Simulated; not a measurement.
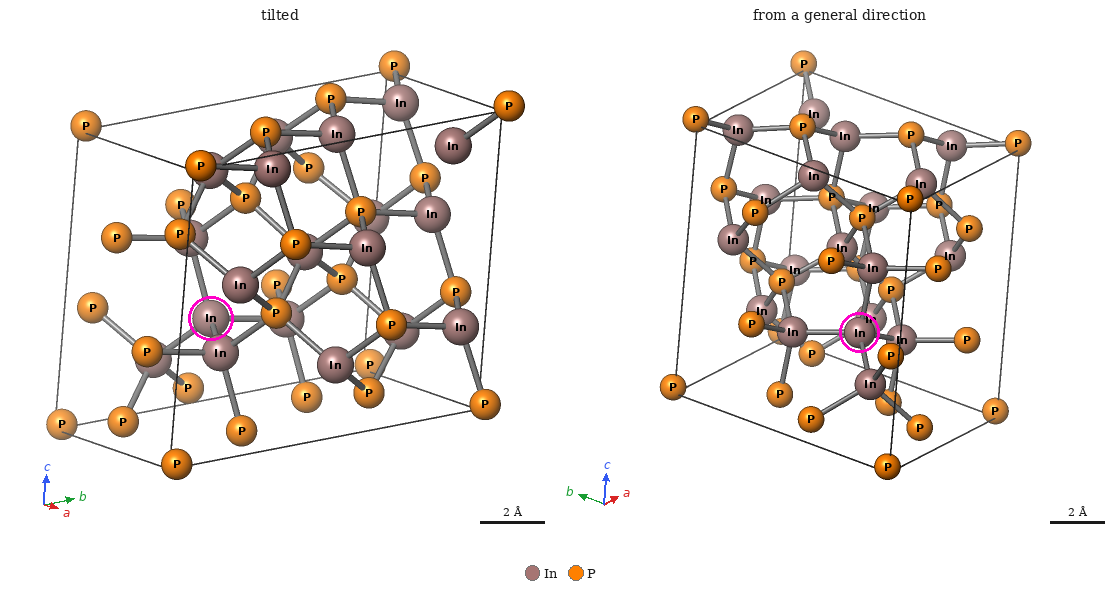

Shown here is a ball-and-stick view of the crystal, taken slightly off an axis and from a general direction. One supercell is outlined, and atoms on its boundary appear in each equivalent place. The host is InP, in a cell of 36 sites, and the cell carries a charge of -2. A ring marks the defect's site.

Which defect is modelled here, and what are its neighbours?

Answer. Indium on a phosphorus site (an antisite). It is bonded to four In in a tetrahedral arrangement at about 2.7 Å.

The atoms were relaxed in the host's cell with DFT PBE, scalar-relativistic, plane waves, PAW.

Time and hardware: the PBE relaxation behind this needed 2 min of wall time on 4 threads of Intel Xeon Platinum 8259CL (Skylake/Cascade Lake). Shared machine; development build.
